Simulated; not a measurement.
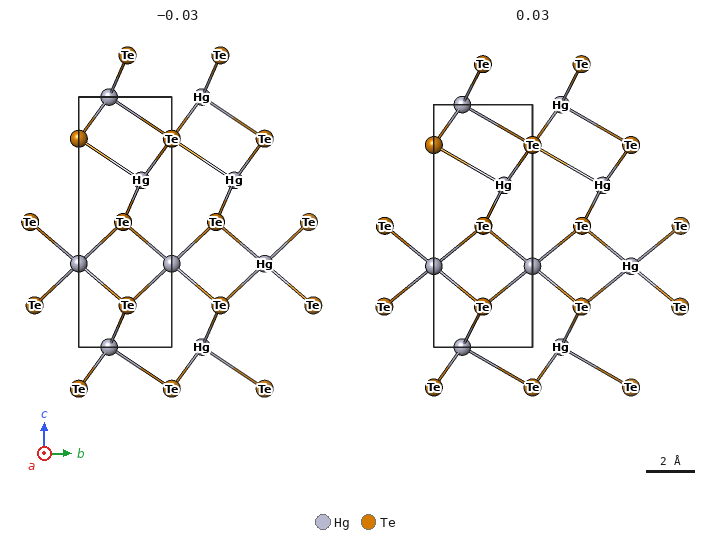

A crystal of HgTe (set up in P3_121), under biaxial strain in the a–b plane (c and atoms relaxed), with energies (extrapolated to zero smearing) counted from the relaxed crystal, which is the row at zero. The picture shows the first and the last member. The picture is a ball-and-stick view of the cell of the calculation, repeated 1 × 2 × 1 with one cell outlined, seen along the a axis.

Computed with an electronic-structure code: DFT r2SCAN, scalar-relativistic, plane waves, PAW. (plane-wave cutoff 500 eV; k-point mesh 6 × 6 × 4; occupations gaussian; smearing width 0.02 eV; no spin polarisation; force threshold 0.008 eV/Å)

```
strain  energy (meV/atom)  a (Å)   c (Å)  band gap (eV)
 −0.03               5.21  4.535  10.570           0.72
 −0.02               2.19  4.582  10.504           0.82
 −0.01               0.52  4.628  10.445           0.89
   0.0               0.00  4.675  10.386           0.96
  0.01                  ?      ?       ?              ?
  0.02               1.63  4.769  10.293           1.13
  0.03               3.48  4.815  10.250           1.22
```

Question: Fill in the missing row.

Answer: A parabola through three neighbouring rows (0.0, 0.02, 0.03) gives, with Lagrange weights, (0.3333)(0.00) + (1.0000)(1.63) + (−0.3333)(3.48) = 0.47 meV/atom. The calculation gives 0.42 meV/atom (a = 4.722 Å, c = 10.337 Å). The estimate is 0.05 meV/atom too high. For the gap a parabola through the rows 0.0, 0.02, 0.03 gives 1.04 eV, and the calculation 1.05 eV (semilocal gaps, lower than measured ones as a rule). From the first member to the last: Hg–Te 3.240 → 3.495 Å, Hg–Te 2.724 → 2.695 Å.

The whole series:

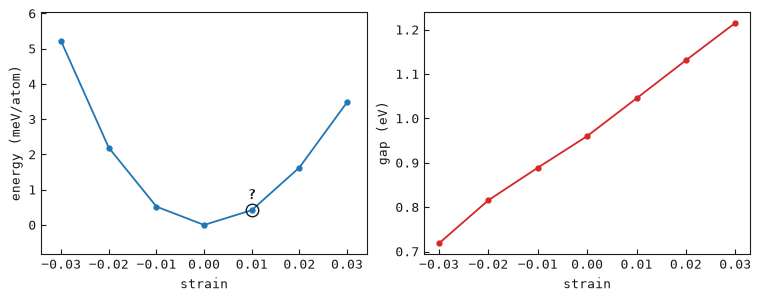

Whether another phase lies lower wasn't checked.

Wall-clock times with 6 atoms in the input, where recorded: r2SCAN single point, 46 s on one thread of Arm Neoverse V2; r2SCAN cell relaxation (6 runs), 92 s to 1.9 min each on one thread of AMD EPYC 9R45 (Zen 5). Launch command: `dft run input.yaml --threads 1 --pin off --max-ram 2560MiB --backend cpu --events-out ev --progress --plain --runs-dir out`. This isn't a like-for-like benchmark. The hosts were shared, and the program was a development build.
